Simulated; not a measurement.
## Zr$_{16}$S$_{31}$: geometry relaxation (part 1 of 3)

Zr$_{16}$S$_{31}$ (defect cell, 47 atoms in the cell), computed with DFT PBE, scalar-relativistic, plane waves, PAW.

The structure derives from a Materials Project entry. The run did not end well. It belongs to a series of runs on one base structure; here: S vacancy (site d), charge +0, atoms relaxed at the host's cell.

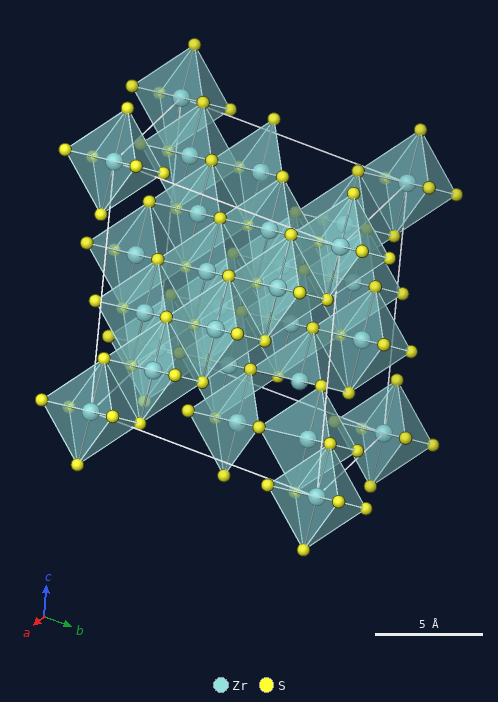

Fig. 1: The input geometry (polyhedral view of the cell of the calculation, seen slightly off an axis; polyhedra are completed across the faces of the cell).

**Input**
```yaml
crystal:
  lattice:
    - [7.3704169056, 6.3829682768, 6.7579064593]
    - [-7.3704169056, 6.3829682768, -6.7579064593]
    - [-7.3704169056, -6.3829682768, 6.7579064593]
  atoms:
    - { symbol: Zr, position: [0.0, 0.75, 0.75] }
    - { symbol: Zr, position: [0.25, 0.125, 0.875] }
    - { symbol: Zr, position: [0.0, 0.5, 0.5] }
    - { symbol: Zr, position: [0.25, 0.875, 0.625] }
    - { symbol: Zr, position: [0.0, 0.25, 0.25] }
    - { symbol: Zr, position: [0.5, 0.25, 0.75] }
    - { symbol: Zr, position: [0.25, 0.625, 0.375] }
    - { symbol: Zr, position: [0.75, 0.625, 0.875] }
    - { symbol: Zr, position: [0.0, 0.0, 0.0] }
    - { symbol: Zr, position: [0.5, 0.0, 0.5] }
    - { symbol: Zr, position: [0.25, 0.375, 0.125] }
    - { symbol: Zr, position: [0.75, 0.375, 0.625] }
    - { symbol: Zr, position: [0.5, 0.75, 0.25] }
    - { symbol: Zr, position: [0.75, 0.125, 0.375] }
    - { symbol: Zr, position: [0.5, 0.5, 0.0] }
    - { symbol: Zr, position: [0.75, 0.875, 0.125] }
    - { symbol: S, position: [0.7261751102, 0.0833333333, 0.1428417768] }
    - { symbol: S, position: [0.4761751102, 0.4583333333, 0.7678417768] }
    - { symbol: S, position: [0.7261751102, 0.8333333333, 0.8928417768] }
    - { symbol: S, position: [0.4761751102, 0.2083333333, 0.5178417768] }
    - { symbol: S, position: [0.9761751102, 0.2083333333, 0.0178417768] }
    - { symbol: S, position: [0.7261751102, 0.5833333333, 0.6428417768] }
    - { symbol: S, position: [0.2261751102, 0.5833333333, 0.1428417768] }
    - { symbol: S, position: [0.4761751102, 0.9583333333, 0.2678417768] }
    - { symbol: S, position: [0.9761751102, 0.9583333333, 0.7678417768] }
    - { symbol: S, position: [0.7261751102, 0.3333333333, 0.3928417768] }
    - { symbol: S, position: [0.2261751102, 0.3333333333, 0.8928417768] }
    - { symbol: S, position: [0.9761751102, 0.7083333333, 0.5178417768] }
    - { symbol: S, position: [0.2261751102, 0.0833333333, 0.6428417768] }
    - { symbol: S, position: [0.9761751102, 0.4583333333, 0.2678417768] }
    - { symbol: S, position: [0.2261751102, 0.8333333333, 0.3928417768] }
    - { symbol: S, position: [0.2738248898, 0.9166666667, 0.8571582232] }
    - { symbol: S, position: [0.5238248898, 0.2916666667, 0.9821582232] }
    - { symbol: S, position: [0.2738248898, 0.6666666667, 0.6071582232] }
    - { symbol: S, position: [0.5238248898, 0.0416666667, 0.7321582232] }
    - { symbol: S, position: [0.2738248898, 0.4166666667, 0.3571582232] }
    - { symbol: S, position: [0.7738248898, 0.4166666667, 0.8571582232] }
    - { symbol: S, position: [0.5238248898, 0.7916666667, 0.4821582232] }
    - { symbol: S, position: [0.0238248898, 0.7916666667, 0.9821582232] }
    - { symbol: S, position: [0.2738248898, 0.1666666667, 0.1071582231] }
    - { symbol: S, position: [0.7738248898, 0.1666666667, 0.6071582232] }
    - { symbol: S, position: [0.5238248898, 0.5416666667, 0.2321582231] }
    - { symbol: S, position: [0.0238248898, 0.5416666667, 0.7321582232] }
    - { symbol: S, position: [0.7738248898, 0.9166666667, 0.3571582232] }
    - { symbol: S, position: [0.0238248898, 0.2916666667, 0.4821582232] }
    - { symbol: S, position: [0.7738248898, 0.6666666667, 0.1071582231] }
    - { symbol: S, position: [0.0238248898, 0.0416666667, 0.2321582232] }
  host:
    lattice:
      - [3.6852084528, 0.0, 0.0]
      - [-1.8426042264, 3.1914841384, 0.0]
      - [0.0, 0.0, 6.7579064593]
    atoms:
      - { symbol: Zr, position: [0.0, 0.0, 0.0] }
      - { symbol: S, position: [0.6666666667, 0.3333333333, 0.7856835537] }
      - { symbol: S, position: [0.3333333333, 0.6666666667, 0.2143164463] }
basis:
  ecutwfc: 420
  xc_grid: 2
kpoints:
  mp_grid: { grid: [2, 2, 2], shift: [0.5, 0.5, 0.5] }
hamiltonian:
  xc: pbe
scf:
  occupations: { method: gaussian, width: 0.01 }
output:
  forces: true
  stress: false
  eigenvalues: true
  charged_corrections:
    defect_position: [0.47617511, 0.70833333, 0.01784178]
    epsilon: [[53.0164, 0.0, 0.0], [0.0, 53.0164, 0.0], [0.0, 0.0, 3.7275]]
  write_density: true
  write_potential: true
  elf: true
  volumetric_format: npy
relax:
  adjacent_minimum: "off"
  f_tol: 0.025
  max_steps: 45
```

Run on 4 threads of Arm Neoverse V1, 24 GiB of memory available, shared host.

Launched with:
```bash
dft run input.yaml --threads 4 --pin off --max-ram 6144MiB --backend cpu --events-out ev --progress --plain --runs-dir out
```

**Output**
```
Engine: dft, aarch64-unknown-linux-gnu
Pseudopotentials: kind: paw
Pseudopotential: Zr, paw, valence charge 12, recommended cutoff 420 eV (normal), Zr.paw
Pseudopotential: S, paw, valence charge 6, recommended cutoff 420 eV (normal), S.paw
Functional definition: PBE
  parameter kappa = 0.804
  parameter beta = 0.06672455060314922
  exchange = pbe_x(kappa = kappa, mu = beta*pi^2/3)
  correlation = pbe_c(beta = beta)
Crystal: 47 atoms, lattice volume = 1271.707 Å³
Basis set: ecut = 420 eV, 24871 PW (Γ), exchange–correlation on 160×160×160 points (8 copies of the dense FFT grid, shifted against one another)
Bands: 236, of which v1, the nominal top of the filled ones, is band 189 counted from 1 (188 counted from 0)
Symmetry: 2 space group operations
Space group: Cm (ITA 8), of the structure as read, at distance tolerance 1.1e-4 Å
k-points: 4 of 8 (time reversal used)
Non-local potential: Zr, projectors of the file, l = 0: 3, l = 1: 2, l = 2: 2, l = 3: 2
Non-local potential: S, projectors of the file, l = 0: 2, l = 1: 2, l = 2: 2
PAW form: soft (Blöchl's): semilocal exchange-correlation on the pseudo side does not see the compensation charge
PAW one-centre angular grid: Zr, 590 points (default); XC on 64 Gauss nodes
PAW one-centre angular grid: S, 110 points (default); XC on 64 Gauss nodes
Initial density: superposition of atomic densities (neutral atoms: chi_scale 0, normalization atom), corrected by the library's trained network
Initial wavefunctions: pseudopotential atomic-orbital guess
Functional: x = pbe(κ = 0.804, μ = 0.2195149727645171), c = pbe(β = 0.06672455060314922)
SCF iter   1: F=—  HF=-94976.750237 eV  |F-HF|=—  |Δ(HF+E_count)|=         —  Δρ=3.84e-3  dr2=9.54e-1  ethr=1.77e-3  ⟨swp⟩=6.8  Hψ=3549  notcnv=0  defer=85
preconditioner: auto → Resta (q_TF=auto, 2.229 Å⁻¹)  ε∞=6.5  [insulator: Δε(μ)=0.183 eV  Ē_g=7.051 eV  σ=0.010 eV  W_gap=1.00  n_scr=240 (ndim 8)  ℏωp=16.5 eV  f_vac=0.155  D(μ)=0.00/eV (n_scr^D=0)  ε∞_Penn≈6.5]
SCF iter   2: F=—  HF=-94976.606807 eV  |F-HF|=—  |Δ(HF+E_count)|=   1.43e-1  Δρ=1.62e-3  dr2=8.42e-2  ethr=2.52e-4  ⟨swp⟩=2.0  Hψ=1096  notcnv=0  defer=134
preconditioner: auto → LDOS  [insulator: Δε(μ)=0.034 eV  Ē_g=7.057 eV  σ=0.010 eV  W_gap=0.52  n_scr=240 (ndim 8)  ℏωp=16.5 eV  f_vac=0.155  D(μ)=70.58/eV (n_scr^D=666)  ε∞_Penn≈6.4  β→1.0]
SCF iter   3: F=—  HF=-94976.563480 eV  |F-HF|=—  |Δ(HF+E_count)|=   4.33e-2  Δρ=1.35e-3  dr2=6.07e-2  ethr=2.23e-5  ⟨swp⟩=4.0  Hψ=1527  notcnv=0  defer=165
SCF iter   4: F=—  HF=-94976.588233 eV  |F-HF|=—  |Δ(HF+E_count)|=   2.48e-2  Δρ=7.84e-4  dr2=1.80e-2  ethr=1.60e-5  ⟨swp⟩=3.5  Hψ=1397  notcnv=0  defer=165
SCF iter   5: F=—  HF=-94976.583912 eV  |F-HF|=—  |Δ(HF+E_count)|=   4.32e-3  Δρ=5.72e-4  dr2=4.41e-3  ethr=4.75e-6  ⟨swp⟩=2.0  Hψ=805  notcnv=0  defer=165
SCF iter   6: F=—  HF=-94976.587252 eV  |F-HF|=—  |Δ(HF+E_count)|=   3.34e-3  Δρ=5.15e-4  dr2=2.24e-3  ethr=1.17e-6  ⟨swp⟩=2.0  Hψ=956  notcnv=0  defer=165
SCF iter   7: F=—  HF=-94976.593533 eV  |F-HF|=—  |Δ(HF+E_count)|=   6.28e-3  Δρ=4.30e-4  dr2=2.66e-3  ethr=5.94e-7  ⟨swp⟩=3.0  Hψ=1170  notcnv=0  defer=165
SCF iter   8: F=—  HF=-94976.596438 eV  |F-HF|=—  |Δ(HF+E_count)|=   2.91e-3  Δρ=3.08e-4  dr2=1.24e-3  ethr=5.94e-7  ⟨swp⟩=2.0  Hψ=970  notcnv=0  defer=165
SCF iter   9: F=—  HF=-94976.598374 eV  |F-HF|=—  |Δ(HF+E_count)|=   1.94e-3  Δρ=1.98e-4  dr2=4.23e-4  ethr=3.29e-7  ⟨swp⟩=3.0  Hψ=1165  notcnv=0  defer=165
SCF iter  10: F=—  HF=-94976.598882 eV  |F-HF|=—  |Δ(HF+E_count)|=   5.08e-4  Δρ=1.42e-4  dr2=1.58e-4  ethr=1.12e-7  ⟨swp⟩=2.0  Hψ=1161  notcnv=0  defer=165
SCF iter  11: F=—  HF=-94976.599092 eV  |F-HF|=—  |Δ(HF+E_count)|=   2.10e-4  Δρ=1.07e-4  dr2=6.15e-5  ethr=4.19e-8  ⟨swp⟩=2.0  Hψ=1155  notcnv=0  defer=165
SCF iter  12: F=—  HF=-94976.599239 eV  |F-HF|=—  |Δ(HF+E_count)|=   1.47e-4  Δρ=8.59e-5  dr2=3.36e-5  ethr=1.63e-8  ⟨swp⟩=3.0  Hψ=1160  notcnv=0  defer=165
SCF iter  13: F=—  HF=-94976.599365 eV  |F-HF|=—  |Δ(HF+E_count)|=   1.26e-4  Δρ=6.80e-5  dr2=2.38e-5  ethr=8.88e-9  ⟨swp⟩=2.0  Hψ=1189  notcnv=0  defer=165
SCF iter  14: F=-94976.599535 eV  HF=-94976.599460 eV  |F-HF|=7.54e-5  |Δ(HF+E_count)|=   9.49e-5  Δρ=4.91e-5  dr2=1.27e-5  ethr=4.13e-9  ⟨swp⟩=15.2  Hψ=8293  notcnv=0
SCF 1 converged in 14 iterations: F = -94976.599535 eV  dr2 = 1.27e-5
  greatest PAW one-centre occupation: 0.995 electrons in one spin orbital (limit 2), on the Zr atom at site 14 (counted from 0), in its partial waves of l = 0
relax step   1: F+E_penalty+E_count = -94976.59953549 eV  Δ(F+E_penalty+E_count) = +0.000e0 eV  max|allowed force component| = 5.282e-1 eV/Å  Δτ_max = 0.0000 Å  (14 SCF iters, dr2 threshold 1.56e-5 eV, accepted)
Initial density: handed on by an earlier stage of this run
Initial wavefunctions: those handed on with the density
iter 1 solved again at ethr=6.42e-4 eV; its pass at ethr=3.10e-3 eV (dr2=2.43e0 eV) is discarded
SCF iter   1: F=—  HF=-94977.448056 eV  |F-HF|=—  |Δ(HF+E_count)|=         —  Δρ=7.37e-3  dr2=2.42e0  ethr=6.42e-4  ⟨swp⟩=1.0  Hψ=3882  notcnv=0  defer=21
preconditioner: auto → Resta (q_TF=auto, 2.229 Å⁻¹)  ε∞=6.4  [insulator: Δε(μ)=0.076 eV  Ē_g=7.096 eV  σ=0.010 eV  W_gap=1.00  n_scr=240 (ndim 8)  ℏωp=16.5 eV  f_vac=0.153  D(μ)=0.00/eV (n_scr^D=0)  ε∞_Penn≈6.4]
SCF iter   2: F=—  HF=-94977.054931 eV  |F-HF|=—  |Δ(HF+E_count)|=   3.93e-1  Δρ=4.25e-3  dr2=5.58e-1  ethr=6.39e-4  ⟨swp⟩=2.8  Hψ=1313  notcnv=0  defer=48
SCF iter   3: F=—  HF=-94976.963516 eV  |F-HF|=—  |Δ(HF+E_count)|=   9.14e-2  Δρ=1.67e-3  dr2=8.84e-2  ethr=1.48e-4  ⟨swp⟩=3.0  Hψ=1519  notcnv=0  defer=108
SCF iter   4: F=—  HF=-94976.957052 eV  |F-HF|=—  |Δ(HF+E_count)|=   6.46e-3  Δρ=1.09e-3  dr2=7.80e-2  ethr=2.34e-5  ⟨swp⟩=2.8  Hψ=1389  notcnv=0  defer=163
SCF iter   5: F=—  HF=-94976.955960 eV  |F-HF|=—  |Δ(HF+E_count)|=   1.09e-3  Δρ=8.24e-4  dr2=4.75e-2  ethr=2.06e-5  ⟨swp⟩=2.0  Hψ=809  notcnv=0  defer=163
SCF iter   6: F=—  HF=-94976.955487 eV  |F-HF|=—  |Δ(HF+E_count)|=   4.73e-4  Δρ=2.34e-4  dr2=2.12e-3  ethr=1.26e-5  ⟨swp⟩=1.8  Hψ=784  notcnv=0  defer=163
SCF iter   7: F=—  HF=-94976.957009 eV  |F-HF|=—  |Δ(HF+E_count)|=   1.52e-3  Δρ=1.38e-4  dr2=5.64e-4  ethr=5.60e-7  ⟨swp⟩=2.0  Hψ=1003  notcnv=0  defer=163
SCF iter   8: F=—  HF=-94976.957167 eV  |F-HF|=—  |Δ(HF+E_count)|=   1.58e-4  Δρ=5.86e-5  dr2=1.22e-4  ethr=1.49e-7  ⟨swp⟩=2.2  Hψ=1153  notcnv=0  defer=163
SCF iter   9: F=—  HF=-94976.957258 eV  |F-HF|=—  |Δ(HF+E_count)|=   9.11e-5  Δρ=7.42e-5  dr2=4.20e-4  ethr=3.23e-8  ⟨swp⟩=2.8  Hψ=1159  notcnv=0  defer=163  recentre
SCF iter  10: F=—  HF=-94976.957265 eV  |F-HF|=—  |Δ(HF+E_count)|=   6.97e-6  Δρ=2.58e-5  dr2=5.27e-5  ethr=3.23e-8  ⟨swp⟩=2.0  Hψ=879  notcnv=0  defer=163
SCF iter  11: F=-94976.957270 eV  HF=-94976.957270 eV  |F-HF|=1.50e-7  |Δ(HF+E_count)|=   4.55e-6  Δρ=4.89e-6  dr2=1.56e-6  ethr=4.61e-9  ⟨swp⟩=20.2  Hψ=9147  notcnv=0
SCF 2 converged in 11 iterations: F = -94976.957270 eV  dr2 = 1.56e-6
  greatest PAW one-centre occupation: 0.996 electrons in one spin orbital (limit 2), on the Zr atom at site 14 (counted from 0), in its partial waves of l = 0
relax step   2: F+E_penalty+E_count = -94976.95726980 eV  Δ(F+E_penalty+E_count) = -3.577e-1 eV  max|allowed force component| = 9.405e-1 eV/Å  Δτ_max = 0.1410 Å  (11 SCF iters, dr2 threshold 1.74e-5 eV, accepted)
iter 1 solved again at ethr=2.19e-4 eV; its pass at ethr=3.10e-3 eV (dr2=8.29e-1 eV) is discarded
SCF iter   1: F=—  HF=-94977.449542 eV  |F-HF|=—  |Δ(HF+E_count)|=         —  Δρ=7.16e-3  dr2=8.30e-1  ethr=2.19e-4  ⟨swp⟩=1.2  Hψ=3900  notcnv=0  defer=87
preconditioner: auto → LDOS  [insulator: Δε(μ)=0.020 eV  Ē_g=7.124 eV  σ=0.010 eV  W_gap=0.84  n_scr=240 (ndim 8)  ℏωp=16.5 eV  f_vac=0.152  D(μ)=24.84/eV (n_scr^D=146)  ε∞_Penn≈6.3  β→1.0]
SCF iter   2: F=—  HF=-94977.456669 eV  |F-HF|=—  |Δ(HF+E_count)|=   7.13e-3  Δρ=4.48e-3  dr2=6.31e-1  ethr=2.19e-4  ⟨swp⟩=5.5  Hψ=1592  notcnv=0  defer=87
SCF iter   3: F=—  HF=-94977.280801 eV  |F-HF|=—  |Δ(HF+E_count)|=   1.76e-1  Δρ=8.70e-4  dr2=2.41e-2  ethr=1.67e-4  ⟨swp⟩=3.8  Hψ=1620  notcnv=0  defer=119
SCF iter   4: F=—  HF=-94977.280431 eV  |F-HF|=—  |Δ(HF+E_count)|=   3.70e-4  Δρ=2.98e-4  dr2=4.08e-3  ethr=6.37e-6  ⟨swp⟩=2.0  Hψ=1496  notcnv=0  defer=156
SCF iter   5: F=—  HF=-94977.280313 eV  |F-HF|=—  |Δ(HF+E_count)|=   1.18e-4  Δρ=1.63e-4  dr2=1.22e-3  ethr=1.08e-6  ⟨swp⟩=2.0  Hψ=1323  notcnv=0  defer=156
SCF iter   6: F=—  HF=-94977.280154 eV  |F-HF|=—  |Δ(HF+E_count)|=   1.59e-4  Δρ=6.26e-5  dr2=1.67e-4  ethr=3.23e-7  ⟨swp⟩=2.0  Hψ=1324  notcnv=0  defer=156
SCF iter   7: F=-94977.280127 eV  HF=-94977.280137 eV  |F-HF|=9.95e-6  |Δ(HF+E_count)|=   1.68e-5  Δρ=2.59e-5  dr2=1.83e-5  ethr=1.46e-8  ⟨swp⟩=19.8  Hψ=9599  notcnv=0
SCF 3 converged in 7 iterations: F = -94977.280127 eV  dr2 = 1.83e-5
relax step   3: F+E_penalty+E_count = -94977.28012718 eV  Δ(F+E_penalty+E_count) = -3.229e-1 eV  max|allowed force component| = 5.390e-1 eV/Å  Δτ_max = 0.1951 Å  (7 SCF iters, dr2 threshold 5.53e-5 eV, accepted)
SCF iter   1: F=—  HF=-94977.472552 eV  |F-HF|=—  |Δ(HF+E_count)|=         —  Δρ=1.79e-3  dr2=6.09e-2  ethr=3.15e-4  ⟨swp⟩=5.2  Hψ=2361  notcnv=0  defer=158
preconditioner: auto → LDOS  [insulator: Δε(μ)=0.026 eV  Ē_g=7.133 eV  σ=0.010 eV  W_gap=0.94  n_scr=240 (ndim 8)  ℏωp=16.5 eV  f_vac=0.155  D(μ)=12.48/eV (n_scr^D=50)  ε∞_Penn≈6.3  β→1.0]
SCF iter   2: F=—  HF=-94977.471576 eV  |F-HF|=—  |Δ(HF+E_count)|=   9.76e-4  Δρ=8.65e-4  dr2=1.86e-2  ethr=1.61e-5  ⟨swp⟩=3.0  Hψ=1640  notcnv=0  defer=158
SCF iter   3: F=—  HF=-94977.466727 eV  |F-HF|=—  |Δ(HF+E_count)|=   4.85e-3  Δρ=3.06e-4  dr2=3.37e-3  ethr=4.93e-6  ⟨swp⟩=3.0  Hψ=1514  notcnv=0  defer=158
SCF iter   4: F=—  HF=-94977.466096 eV  |F-HF|=—  |Δ(HF+E_count)|=   6.31e-4  Δρ=9.07e-5  dr2=3.83e-4  ethr=8.90e-7  ⟨swp⟩=2.0  Hψ=1431  notcnv=0  defer=158
SCF iter   5: F=-94977.466021 eV  HF=-94977.466044 eV  |F-HF|=2.26e-5  |Δ(HF+E_count)|=   5.19e-5  Δρ=2.84e-5  dr2=2.79e-5  ethr=2.52e-8  ⟨swp⟩=18.8  Hψ=10189  notcnv=0
SCF 4 converged in 5 iterations: F = -94977.466021 eV  dr2 = 2.79e-5
relax step   4: F+E_penalty+E_count = -94977.46602121 eV  Δ(F+E_penalty+E_count) = -1.859e-1 eV  max|allowed force component| = 4.364e-1 eV/Å  Δτ_max = 0.0459 Å  (5 SCF iters, dr2 threshold 9.54e-5 eV, accepted)
SCF iter   1: F=—  HF=-94977.841662 eV  |F-HF|=—  |Δ(HF+E_count)|=         —  Δρ=9.89e-3  dr2=1.62e0  ethr=2.77e-3  ⟨swp⟩=5.5  Hψ=2642  notcnv=0  defer=16
preconditioner: auto → LDOS  [metal: Δε(μ)=0.006 eV  Ē_g=7.166 eV  σ=0.010 eV  W_gap=0.34  n_scr=240 (ndim 8)  ℏωp=16.5 eV  f_vac=0.154  D(μ)=55.64/eV (n_scr^D=476)  β→1.0]
SCF iter   2: F=—  HF=-94977.760362 eV  |F-HF|=—  |Δ(HF+E_count)|=   8.13e-2  Δρ=5.59e-3  dr2=7.29e-1  ethr=4.30e-4  ⟨swp⟩=3.0  Hψ=1690  notcnv=0  defer=156
SCF iter   3: F=—  HF=-94977.566477 eV  |F-HF|=—  |Δ(HF+E_count)|=   1.94e-1  Δρ=1.68e-3  dr2=1.20e-1  ethr=1.93e-4  ⟨swp⟩=3.0  Hψ=1530  notcnv=0  defer=156
SCF iter   4: F=—  HF=-94977.558259 eV  |F-HF|=—  |Δ(HF+E_count)|=   8.22e-3  Δρ=9.28e-4  dr2=5.14e-2  ethr=3.18e-5  ⟨swp⟩=3.0  Hψ=1396  notcnv=0  defer=156
SCF iter   5: F=—  HF=-94977.555828 eV  |F-HF|=—  |Δ(HF+E_count)|=   2.43e-3  Δρ=6.16e-4  dr2=1.99e-2  ethr=1.36e-5  ⟨swp⟩=2.0  Hψ=1004  notcnv=0  defer=156
SCF iter   6: F=—  HF=-94977.553935 eV  |F-HF|=—  |Δ(HF+E_count)|=   1.89e-3  Δρ=3.58e-4  dr2=6.92e-3  ethr=5.28e-6  ⟨swp⟩=2.0  Hψ=1155  notcnv=0  defer=156
SCF iter   7: F=—  HF=-94977.553496 eV  |F-HF|=—  |Δ(HF+E_count)|=   4.39e-4  Δρ=2.43e-4  dr2=3.27e-3  ethr=1.83e-6  ⟨swp⟩=2.0  Hψ=1100  notcnv=0  defer=156
SCF iter   8: F=—  HF=-94977.553248 eV  |F-HF|=—  |Δ(HF+E_count)|=   2.47e-4  Δρ=1.61e-4  dr2=1.43e-3  ethr=8.66e-7  ⟨swp⟩=2.0  Hψ=1094  notcnv=0  defer=156
SCF iter   9: F=—  HF=-94977.553143 eV  |F-HF|=—  |Δ(HF+E_count)|=   1.06e-4  Δρ=1.08e-4  dr2=6.42e-4  ethr=3.79e-7  ⟨swp⟩=1.8  Hψ=946  notcnv=0  defer=156
SCF iter  10: F=—  HF=-94977.553097 eV  |F-HF|=—  |Δ(HF+E_count)|=   4.55e-5  Δρ=7.13e-5  dr2=2.76e-4  ethr=1.70e-7  ⟨swp⟩=1.8  Hψ=1075  notcnv=0  defer=156
SCF iter  11: F=—  HF=-94977.553074 eV  |F-HF|=—  |Δ(HF+E_count)|=   2.36e-5  Δρ=4.24e-5  dr2=9.98e-5  ethr=7.29e-8  ⟨swp⟩=2.5  Hψ=1092  notcnv=0  defer=156
SCF iter  12: F=-94977.553029 eV  HF=-94977.553067 eV  |F-HF|=3.72e-5  |Δ(HF+E_count)|=   6.96e-6  Δρ=2.86e-5  dr2=4.27e-5  ethr=1.65e-8  ⟨swp⟩=20.8  Hψ=10612  notcnv=0
SCF 5 converged in 12 iterations: F = -94977.553029 eV  dr2 = 4.27e-5
  greatest PAW one-centre occupation: 0.996 electrons in one spin orbital (limit 2), on the Zr atom at site 15 (counted from 0), in its partial waves of l = 0
relax step   5: F+E_penalty+E_count = -94977.55302935 eV  Δ(F+E_penalty+E_count) = -8.701e-2 eV  max|allowed force component| = 3.583e-1 eV/Å  Δτ_max = 0.2000 Å  (12 SCF iters, dr2 threshold 6.25e-5 eV, accepted)
```
